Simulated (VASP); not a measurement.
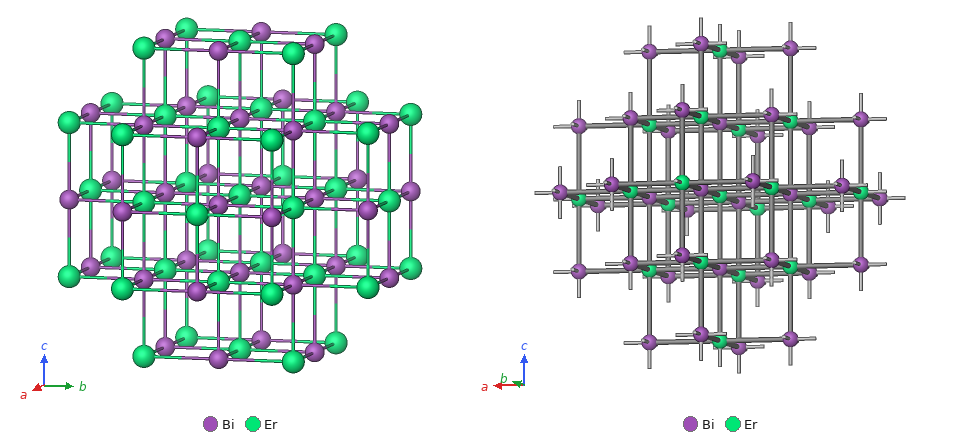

Left: the structure. Right: its underlying net. Nodes are coloured by element. Edges to nodes outside the piece are drawn as stubs.

ErBi (space group Fm-3m, No. 225): the geometry relaxed with VASP Kohn-Sham DFT of a periodic cell, PBEsol with D4, VASP PAW PBE potentials, recommended in VASP 6.6.1.

Bonds are taken as Bi–Er below 3.5 Å; no other contact counts. Simplification: prune 0- and 1-connected atoms, fold 2-connected ones into links.

The result is a uninodal 6-connected, three-periodic net: Bi and Er are 6-connected nodes. It is the pcu net, known from NaCl, ReO3 and the B-X framework of perovskite. It is a single net, without interpenetration.

| node | links | point symbol | coordination sequence |
| --- | --- | --- | --- |
| Bi and Er | 6 | 4¹²·6³ | 6 18 38 66 102 146 198 258 326 402 |

The PBEsol+D4 cell relaxation behind this (2 atoms in its input) took 14 min of wall time on one MPI rank of AMD EPYC 9R45 (Zen 5). Command: `mpirun -np 1 vasp_std > vasp.out`. The host was shared, so the time is rough.
